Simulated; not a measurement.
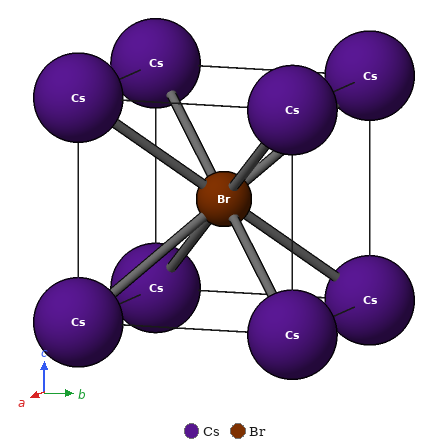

System: CsBr, space group Pm-3m (No. 221). The picture shows the cell.

Starting cell:
```
CELL_PARAMETERS angstrom
4.28600 0.00000 0.00000
0.00000 4.28600 0.00000
0.00000 0.00000 4.28600
ATOMIC_POSITIONS crystal
Cs 0.00000 0.00000 0.00000
Br 0.50000 0.50000 0.50000
```

Method: biaxial strain in the xy plane and strain along z of a crystal, fractional coordinates fixed, by plane-wave density functional theory with PAW datasets, free energies less that of the undisturbed cell. Level: LDA, no spin polarisation.

```
       setting                   value
   wave cutoff                  420 eV
        k mesh                   6×6×6
   occupations                Gaussian
smearing width                 0.05 eV
       k shift  (0, 0, 0) (mesh steps)
         start                as given
```

Predict the map of the energy change over strain zz and strain xx = yy. The grid: strain zz −0.03, −0.015, 0, 0.015, 0.03 ; strain xx = yy −0.03, −0.015, 0, 0.015, 0.03.

At the origin a neighbouring grid point lies 15.12 meV/atom lower, so the given structure isn't at the minimum of this landscape. The energy change is least, −22.35 meV/atom, at strain zz of −0.03 and strain xx = yy of −0.03, and largest, 48.14 meV/atom, at strain zz of 0.03 and strain xx = yy of 0.03. Near the origin the softest direction lies along strain zz, turned by about 16° so that strain xx = yy takes the opposite sign; the curvature across the valley is 3.0 times that along it.

Energy change (meV/atom); rows strain xx = yy, columns strain zz:
```csv
,-0.03,-0.015,0,0.015,0.03
-0.03,-22.35,-20.52,-16.91,-11.64,-4.81
-0.015,-18.08,-15.12,-10.49,-4.31,3.33
0,-9.31,-5.43,0.00,6.89,15.16
0.015,3.44,8.02,14.08,21.50,30.23
0.03,19.69,24.80,31.31,39.12,48.14
```

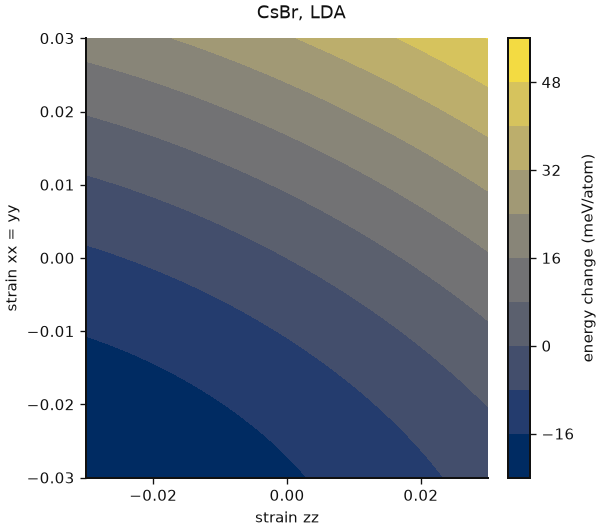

Caveats: reference crystal is not relaxed.

Timing: 25 of the runs behind this (LDA single point; inputs of 2 atoms) took 1.3 to 2.6 s of wall time each (median 2.4 s), on one thread (processor not recorded). The program was a development build.
